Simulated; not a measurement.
# TaN: what the fields show

The calculation's input:

```
crystal:
  lattice:
    - [3.132973709, 0.0, 0.0]
    - [-1.5664868545, 2.7132348214, 0.0]
    - [0.0, 0.0, 6.0875059951]
  atoms:
    - { symbol: Ta, position: [0.3333333333, 0.6666666667, 0.0314229066] }
    - { symbol: Ta, position: [0.6666666667, 0.3333333333, 0.5314229066] }
    - { symbol: "N", position: [0.3333333333, 0.6666666667, 0.3535770934] }
    - { symbol: "N", position: [0.6666666667, 0.3333333333, 0.8535770934] }
basis:
  ecutwfc: 500
kpoints:
  mp_grid: { grid: [12, 12, 6] }
hamiltonian:
  xc: r2scan
scf:
  occupations: { method: gaussian, width: 0.01 }
output:
  forces: true
  stress: true
  eigenvalues: true
  write_density: true
  write_potential: true
  elf: true
  volumetric_format: npy
relax:
  adjacent_minimum: "off"
  f_tol: 0.005
  max_steps: 80
  cell: { stress_tol: 0.05 }
```

Run with:

```sh
dft run input.yaml --threads 2 --pin off --max-ram 5120MiB --backend cpu --events-out ev --progress --plain --runs-dir out
```

Below, planes, directions and counts refer to the conventional cell (a = 3.13 Å, b = 3.13 Å, c = 6.09 Å, α = 90.00°, β = 90.00°, γ = 120.00°).

Space group P6₃mc.

Theory: DFT r2SCAN, scalar-relativistic, plane waves, PAW.

In a PAW calculation such maps are meaningful between the atoms, not at the nuclei.

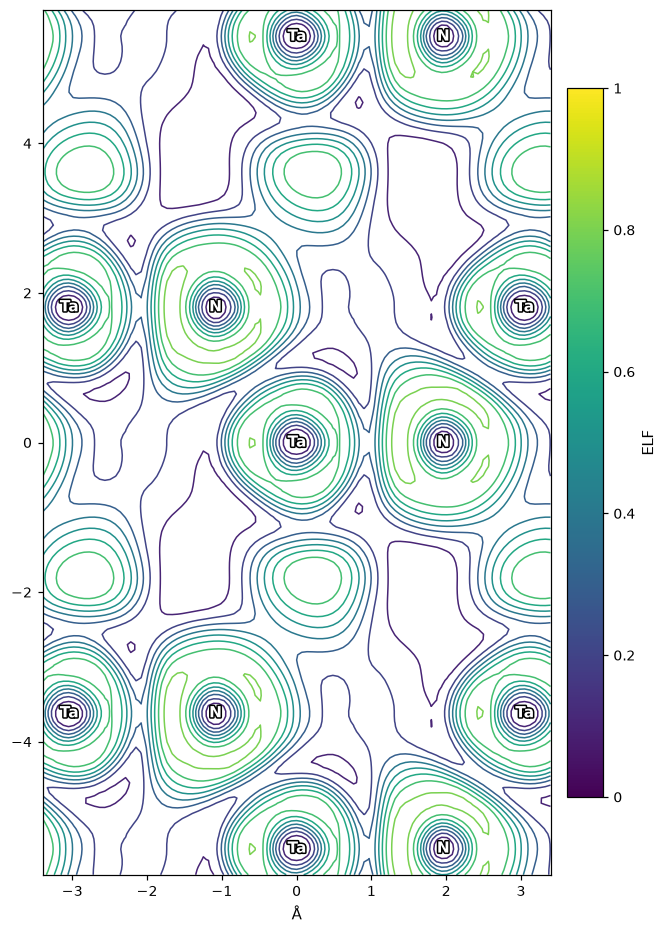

Figure 1. Electron localisation function on the (110) plane of the conventional cell.

Q: Describe what can be read from this map.

A:
- Atoms in the plane: Ta and N.
- Ta–N (1.96 Å): the ELF peaks at about 0.85 in the valence shell of N, 0.6 Å from its nucleus, and drops to about 0.30 between the two atoms.
- Ta–N (2.11 Å): the ELF peaks at about 0.80 in the valence shell of N, 0.6 Å from its nucleus, and drops to about 0.25 between the two atoms; no shared electron pair shows on this line.
- The ELF has a maximum of about 0.80 in the space between the atoms, on no atom or two-centre bond.
- The features right at Ta lie inside the PAW spheres, where the map follows smoothed inner orbitals and isn't to be read closely.

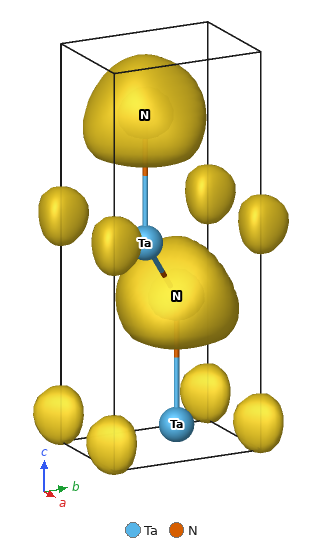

Figure 2. Isosurface of the ELF at 0.65 (yellow), seen slightly off an axis. Core shells and regions of very low density are left out. Sticks mark near contacts.

Q: Describe the localisation domains.

A: The surface consists of two regions wrapped around N (the valence shell of each) and two pockets between the atoms, centred on no nucleus (multi-centre or interstitial), counted in one cell of 4 atoms. Regions shared between cells count once.

Q: Metal or insulator at this level of theory?

A: It has no gap at the Fermi level in this calculation; for some compounds with open d or f shells that is a failure of the functional, or of the magnetic order tried, and not a property.
